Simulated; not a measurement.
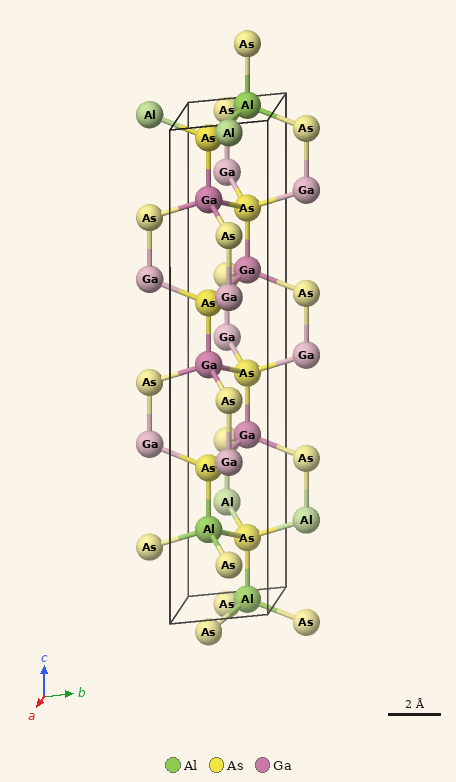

**Figure 1.** The input geometry (ball-and-stick view of the cell of the calculation, seen slightly off an axis; neighbours outside the cell are drawn fainter).

**AlGa2As3: single-point calculation**

AlGa2As3 (12 atoms in the cell), computed with DFT, PBE, plane waves, PAW, no spin polarisation.

The structure derives from a Materials Project entry.

### Input file
```yaml
crystal:
  lattice:
    - [4.0473152208, 0.0, 0.0]
    - [-2.0236576104, 3.5050777984, 0.0]
    - [0.0, 0.0, 19.9897763271]
  atoms:
    - { symbol: Al, position: [0.3333333333, 0.6666666667, 0.0003426049] }
    - { symbol: Al, position: [0.6666666667, 0.3333333333, 0.1663585512] }
    - { symbol: As, position: [0.3333333333, 0.6666666667, 0.1248879876] }
    - { symbol: As, position: [0.6666666667, 0.3333333333, 0.2909696095] }
    - { symbol: Ga, position: [0.3333333333, 0.6666666667, 0.3333639837] }
    - { symbol: Ga, position: [0.6666666667, 0.3333333333, 0.5002065657] }
    - { symbol: As, position: [0.3333333333, 0.6666666667, 0.4581842407] }
    - { symbol: As, position: [0.6666666667, 0.3333333333, 0.6251057829] }
    - { symbol: Ga, position: [0.3333333333, 0.6666666667, 0.6671723978] }
    - { symbol: Ga, position: [0.6666666667, 0.3333333333, 0.8342336232] }
    - { symbol: As, position: [0.3333333333, 0.6666666667, 0.7920755893] }
    - { symbol: As, position: [0.6666666667, 0.3333333333, 0.9590990634] }
kpoints:
  mp_grid: { grid: [12, 12, 2] }
hamiltonian:
  xc: pbe
scf:
  occupations: { method: methfessel_paxton, width: 0.05 }
output:
  forces: true
  eigenvalues: true
  stress: true
accuracy: high
```

Launched with:
```bash
dft run input.yaml --threads 2 --pin off --max-ram 5120MiB --backend cpu --events-out ev --progress --plain --runs-dir out
```

### What the program printed
```
Engine: dft, aarch64-unknown-linux-gnu
Pseudopotentials: kind: paw
Pseudopotential: Al, paw, valence charge 3, recommended cutoff 420 eV (normal), Al.paw
Pseudopotential: As, paw, valence charge 15, recommended cutoff 420 eV (normal), As.paw
Pseudopotential: Ga, paw, valence charge 13, recommended cutoff 420 eV (normal), Ga.paw
Functional definition: PBE
  parameter kappa = 0.804
  parameter beta = 0.06672455060314922
  exchange = pbe_x(kappa = kappa, mu = beta*pi^2/3)
  correlation = pbe_c(beta = beta)
Crystal: 12 atoms, lattice volume = 283.578 Å³
Basis set: ecut = 420 eV, 5539 PW (Γ), exchange–correlation on 64×64×320 points (8 copies of the dense FFT grid, shifted against one another)
Bands: 89, of which v1, the nominal top of the filled ones, is band 74 counted from 1 (73 counted from 0)
Symmetry: 6 space group operations
Space group: P3m1 (ITA 156), of the structure as read, at distance tolerance 6.6e-5 Å
k-points: 38 of 288 (time reversal used)
Non-local potential: Al, projectors of the file, l = 0: 2, l = 1: 2, l = 2: 1
Non-local potential: As, projectors of the file, l = 0: 2, l = 1: 2, l = 2: 3, l = 3: 1
Non-local potential: Ga, projectors of the file, l = 0: 2, l = 1: 2, l = 2: 3, l = 3: 1
PAW form: soft (Blöchl's): semilocal exchange-correlation on the pseudo side does not see the compensation charge
PAW one-centre angular grid: Al, 110 points (default); XC on 64 Gauss nodes
PAW one-centre angular grid: As, 590 points (default); XC on 64 Gauss nodes
PAW one-centre angular grid: Ga, 590 points (default); XC on 64 Gauss nodes
Initial density: superposition of atomic densities (neutral atoms: chi_scale 0, normalization atom), corrected by the library's trained network
Initial wavefunctions: pseudopotential atomic-orbital guess
Functional: x = pbe(κ = 0.804, μ = 0.2195149727645171), c = pbe(β = 0.06672455060314922)
SCF iter   1: F=—  HF=-45348.553718 eV  |F-HF|=—  |Δ(HF+E_count)|=         —  Δρ=1.55e-3  dr2=1.73e-2  ethr=1.77e-3  ⟨swp⟩=6.0  Hψ=12508  notcnv=0  defer=14
preconditioner: auto → Resta (q_TF=auto, 2.448 Å⁻¹)  ε∞=3.5  [insulator: Δε(μ)=0.516 eV  Ē_g=13.056 eV  σ=0.050 eV  W_gap=1.00  n_scr=80 (ndim 8)  ℏωp=20.7 eV  f_vac=0.065  D(μ)=-0.00/eV (n_scr^D=0)  ε∞_Penn≈3.5]
SCF iter   2: F=—  HF=-45348.546948 eV  |F-HF|=—  |Δ(HF+E_count)|=   6.77e-3  S|Δr|=    0.00e0  Δρ=8.47e-4  dr2=3.17e-3  ethr=1.17e-5  ⟨swp⟩=2.0  Hψ=4984  notcnv=0  defer=78
SCF iter   3: F=—  HF=-45348.546586 eV  |F-HF|=—  |Δ(HF+E_count)|=   3.62e-4  S|Δr|=    0.00e0  Δρ=3.89e-4  dr2=7.77e-4  ethr=2.14e-6  ⟨swp⟩=2.0  Hψ=4716  notcnv=0  defer=11
automatic band count: iteration 3 solves 86 bands in place of 89: the levels show a gap, and the empty bands left out lie too high to hold charge; the band table lists the bands solved (type scf.n_extra_bands for more)
SCF iter   4: F=—  HF=-45348.546654 eV  |F-HF|=—  |Δ(HF+E_count)|=   6.83e-5  S|Δr|=    0.00e0  Δρ=1.42e-4  dr2=1.02e-4  ethr=5.25e-7  ⟨swp⟩=2.0  Hψ=4700  notcnv=0  defer=11
SCF iter   5: F=—  HF=-45348.546713 eV  |F-HF|=—  |Δ(HF+E_count)|=   5.89e-5  S|Δr|=    0.00e0  Δρ=4.85e-5  dr2=2.31e-5  ethr=6.93e-8  ⟨swp⟩=2.0  Hψ=3956  notcnv=0  defer=11
SCF iter   6: F=—  HF=-45348.546747 eV  |F-HF|=—  |Δ(HF+E_count)|=   3.46e-5  S|Δr|=    0.00e0  Δρ=2.28e-5  dr2=8.00e-6  ethr=1.56e-8  ⟨swp⟩=2.0  Hψ=4716  notcnv=0  defer=11
SCF iter   7: F=—  HF=-45348.546748 eV  |F-HF|=—  |Δ(HF+E_count)|=   6.80e-7  S|Δr|=    0.00e0  Δρ=8.46e-6  dr2=2.96e-7  ethr=5.41e-9  ⟨swp⟩=2.0  Hψ=3544  notcnv=0  defer=11
iter 8 met the thresholds in force, and the SCF goes on for the forces or the stress (scf.convergence.dr2_threshold)
SCF iter   8: F=-45348.546748 eV  HF=-45348.546748 eV  |F-HF|=4.48e-9  |Δ(HF+E_count)|=   3.47e-7  S|Δr|=    0.00e0  Δρ=3.35e-6  dr2=6.27e-8  ethr=6.76e-11  ⟨swp⟩=8.8  Hψ=13966  notcnv=0
SCF iter   9: F=—  HF=-45348.546748 eV  |F-HF|=—  |Δ(HF+E_count)|=   4.75e-8  S|Δr|=    0.00e0  Δρ=1.17e-6  dr2=6.80e-9  ethr=4.24e-11  ⟨swp⟩=2.0  Hψ=4716  notcnv=0
SCF iter  10: F=—  HF=-45348.546748 eV  |F-HF|=—  |Δ(HF+E_count)|=   1.49e-8  S|Δr|=    0.00e0  Δρ=4.56e-7  dr2=9.53e-10  ethr=4.59e-12  ⟨swp⟩=2.0  Hψ=5856  notcnv=0
SCF iter  11: F=—  HF=-45348.546748 eV  |F-HF|=—  |Δ(HF+E_count)|=   2.59e-9  S|Δr|=    0.00e0  Δρ=1.83e-7  dr2=1.68e-10  ethr=1.00e-12  ⟨swp⟩=2.0  Hψ=5856  notcnv=0
SCF iter  12: F=-45348.546748 eV  HF=-45348.546748 eV  |F-HF|=0.00e0  |Δ(HF+E_count)|=  2.18e-10  S|Δr|=    0.00e0  Δρ=9.05e-8  dr2=2.60e-11  ethr=1.00e-12  ⟨swp⟩=4.1  Hψ=11950  notcnv=0
SCF 1 converged in 12 iterations: F = -45348.546748 eV  dr2 = 2.60e-11
  greatest PAW one-centre occupation: 0.999 electrons in one spin orbital (limit 2), on the As atom at site 10 (counted from 0), in its partial waves of l = 2
```

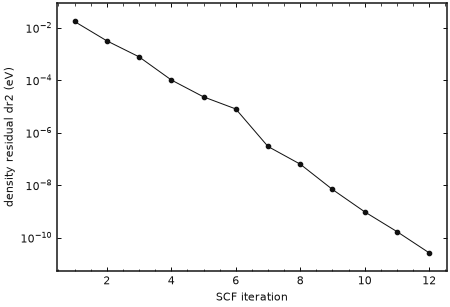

**Figure 2.** Convergence of the self-consistent field: density residual dr2 against the SCF iteration. The residual falls at every step.

```
SCF converged after 12 iterations
Stability not checked: this state was not tested for a lower state beside it, because cold or Methfessel-Paxton smearing, or corrected tetrahedra, fill the levels in a way that the test cannot read (fill_not_monotonic; see scf.lower_state_search)
Free energy (F): -45348.546748 eV
Harris-Foulkes:  -45348.546748 eV  (|F-HF|=0.00e0)
Internal energy: -45348.546748 eV  (E = F + TS)
E sigma→0 (E₀):  -45348.546748 eV
Fermi energy:    7.444275 eV
Step filling:    the computed levels leave a gap of 0.5378 eV = 10.8 smearing widths at the electron count; against every level under it full and every level over it empty, smearing changes F+E_penalty+E_count by +3.67e-14 meV and its σ→0 estimate by -5.03e-13 meV
--- Per-component energies (eV) ---
  E_band       = -1869.301059
  E_kinetic    = 1124.445798
  E_local      = -24368.010329  (includes V_loc(G=0)·N_el)
  E_nonlocal   = -2302.774731
  E_hartree    = 12352.219342
  E_xc         = -828.512871
  E_vxc        = -762.096273  (∫ρ·V_xc dr)
  E_paw        = -19904.320622  (= ΣΔE_a)
  E_vpaw       = -265.303758  (= ΣTr[D̂ρ^β])
  E_aug_tail   = -0.000396  (compensation charges beyond the density's cutoff)
  E_ewald      = -11421.592939
  E_smearing   = 0.000000  (= −TS)
  E_closure    = 0.000000  (closes the sum)
  Σ components = -45348.546748   (vs F -45348.546748, Δ=0.00e0)
--- Forces (eV/Å), atoms counted from 1 ---
  atom   1  Al     0.00000000    -0.00000000     0.00005153
  atom   2  Al     0.00000000     0.00000000     0.00227743
  atom   3  As     0.00000000    -0.00000000     0.00001594
  atom   4  As     0.00000000     0.00000000    -0.00059875
  atom   5  Ga     0.00000000    -0.00000000    -0.00053923
  atom   6  Ga     0.00000000     0.00000000    -0.00445891
  atom   7  As     0.00000000    -0.00000000     0.00207374
  atom   8  As     0.00000000     0.00000000     0.00451911
  atom   9  Ga     0.00000000    -0.00000000    -0.00391687
  atom  10  Ga     0.00000000     0.00000000    -0.00440934
  atom  11  As     0.00000000    -0.00000000     0.00333497
  atom  12  As     0.00000000     0.00000000     0.00165171
  max |Σ_I F_I| component: 1.31e-6 eV/Å
--- Stress (GPa, compression-positive) ---
       -0.010156       0.000000       0.000000
        0.000000      -0.010156      -0.000000
        0.000000      -0.000000       0.019824
  P = ⅓ Tr σ = -0.0002 GPa (-0.002 kbar)
--- Band table (eV; the first three rows and the last of 38) ---
  k-point 0: bands = ["-27.9208", "-27.9187", "-27.9187", "-27.9146", "-27.9124", "-27.9124", "-27.9111", "-27.9111", "-27.9063", "-27.9048", "-27.9048", "-27.9043", "-27.9043", "-27.8967", "-27.8967", "-27.8334", "-27.8334", "-27.8140", "-27.8127", "-27.8127", "-27.7110", "-27.6988", "-27.6988", "-27.6786", "-27.6786", "-27.6326", "-27.6297", "-27.6297", "-27.6210", "-27.6210", "-7.6057", "-7.5895", "-7.5696", "-7.5493", "-7.5493", "-7.5485", "-7.5375", "-7.5375", "-7.5336", "-7.5336", "-7.5277", "-7.5277", "-7.4906", "-7.4906", "-7.4777", "-7.4777", "-7.4740", "-7.4740", "-7.4680", "-7.4680", "-5.1747", "-4.9051", "-4.7744", "-4.1574", "-4.0943", "-3.6071", "0.9238", "1.9675", "2.2052", "4.3935", "4.5926", "5.9737", "5.9737", "6.2374", "6.2374", "6.2601", "6.2601", "6.6994", "6.6994", "6.8536", "6.8536", "6.9640", "7.1737", "7.1737", "7.7115", "7.9686", "8.3120", "8.5145", "9.1309", "9.3954", "10.7599", "10.7599", "11.0720", "11.0720", "11.1305", "11.1354"]
  k-point 1: bands = ["-27.9208", "-27.9187", "-27.9187", "-27.9146", "-27.9124", "-27.9124", "-27.9111", "-27.9111", "-27.9063", "-27.9048", "-27.9048", "-27.9043", "-27.9043", "-27.8967", "-27.8967", "-27.8334", "-27.8334", "-27.8140", "-27.8127", "-27.8127", "-27.7110", "-27.6988", "-27.6988", "-27.6786", "-27.6786", "-27.6326", "-27.6297", "-27.6297", "-27.6210", "-27.6210", "-7.6057", "-7.5895", "-7.5696", "-7.5493", "-7.5493", "-7.5485", "-7.5375", "-7.5375", "-7.5336", "-7.5336", "-7.5277", "-7.5277", "-7.4906", "-7.4906", "-7.4777", "-7.4777", "-7.4740", "-7.4740", "-7.4680", "-7.4680", "-5.1525", "-5.0051", "-4.5313", "-4.4951", "-3.8078", "-3.7229", "1.1023", "1.4069", "3.1814", "3.2182", "5.7057", "5.9892", "5.9892", "6.0664", "6.1315", "6.1315", "6.4542", "6.4542", "6.5224", "6.5224", "6.9587", "6.9587", "7.1417", "7.1417", "7.9776", "8.1795", "8.4350", "8.5438", "8.9917", "9.2860", "10.8200", "10.8200", "10.8826", "10.8826", "11.0200", "11.1415"]
  k-point 2: bands = ["-27.9208", "-27.9187", "-27.9187", "-27.9146", "-27.9124", "-27.9123", "-27.9111", "-27.9110", "-27.9063", "-27.9048", "-27.9048", "-27.9043", "-27.9042", "-27.8967", "-27.8967", "-27.8335", "-27.8334", "-27.8139", "-27.8127", "-27.8127", "-27.7109", "-27.6988", "-27.6988", "-27.6786", "-27.6786", "-27.6326", "-27.6297", "-27.6296", "-27.6210", "-27.6210", "-7.6077", "-7.5916", "-7.5716", "-7.5538", "-7.5477", "-7.5467", "-7.5385", "-7.5359", "-7.5329", "-7.5320", "-7.5261", "-7.5260", "-7.4913", "-7.4905", "-7.4785", "-7.4776", "-7.4749", "-7.4739", "-7.4689", "-7.4678", "-5.1077", "-4.8406", "-4.7146", "-4.1017", "-4.0395", "-3.5592", "0.9573", "1.9692", "2.2170", "4.2686", "4.4603", "5.3827", "5.6561", "5.6970", "5.8473", "6.1082", "6.1361", "6.1682", "6.3830", "6.4284", "6.6038", "6.7438", "6.9002", "7.0824", "8.4701", "8.5944", "8.8762", "9.0291", "9.5592", "9.8063", "10.6413", "10.7481", "10.8412", "10.9191", "11.2732", "11.2973"]
  k-point 37: bands = ["-27.9201", "-27.9187", "-27.9184", "-27.9139", "-27.9123", "-27.9121", "-27.9108", "-27.9108", "-27.9057", "-27.9046", "-27.9044", "-27.9043", "-27.9040", "-27.8965", "-27.8965", "-27.8329", "-27.8327", "-27.8132", "-27.8129", "-27.8128", "-27.7102", "-27.6991", "-27.6990", "-27.6780", "-27.6779", "-27.6318", "-27.6296", "-27.6294", "-27.6208", "-27.6208", "-7.6345", "-7.6238", "-7.6189", "-7.5977", "-7.5486", "-7.5337", "-7.5223", "-7.5175", "-7.5157", "-7.5094", "-7.5091", "-7.5068", "-7.4925", "-7.4917", "-7.4805", "-7.4790", "-7.4775", "-7.4764", "-7.4736", "-7.4694", "-3.2236", "-3.2037", "-3.1086", "-3.0985", "-3.0833", "-3.0535", "0.7877", "0.7975", "0.9981", "1.0074", "1.8370", "1.8383", "3.0181", "3.0493", "3.5948", "3.6037", "4.3652", "4.4228", "4.5915", "4.6148", "4.6467", "4.6613", "5.5940", "5.5962", "9.3173", "9.3206", "9.5914", "9.9065", "10.9187", "10.9267", "11.3302", "11.3402", "11.7830", "11.8480", "13.1993", "13.2114"]
```

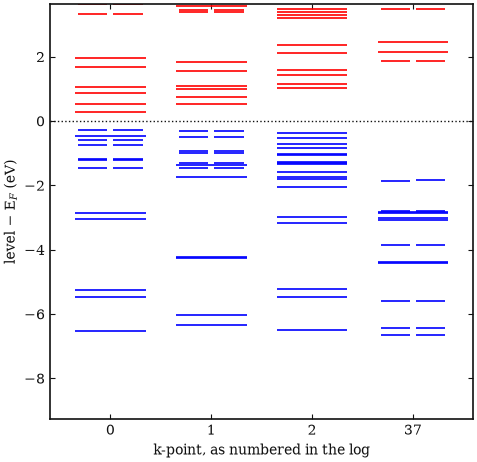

**Figure 3.** Kohn–Sham levels near the Fermi level (dotted) at the few k-points that the log prints; levels within 0.02 eV of each other stand side by side. Among these points the highest filled and lowest empty levels are 0.54 eV apart, which is the gap on the mesh.

### Key numbers

| quantity | value |
| --- | --- |
| outcome | converged |
| space group (tolerance 0.01 Å) | P3m1 (156) |
| electrons treated | 148 |
| free energy | −45348.5467 eV |
| Fermi energy | 7.444 eV |
| gap on the k-point mesh | 0.54 eV |
| pressure | 0.00 GPa |
| largest force (length of the vector) | 0.005 eV/Å |
| hardware | 2 threads of Arm Neoverse V1, 24 GiB of memory available, shared host |
| wall time | 63 s (CPU time 2.1 min) |
| peak memory | 1 GiB |

### Remarks

Settings chosen away from the usual ones: accuracy set to high; scf.occupations.method set to methfessel_paxton (from gaussian); scf.occupations.width set to 0.05 (from 0.1); basis.ecutwfc removed.
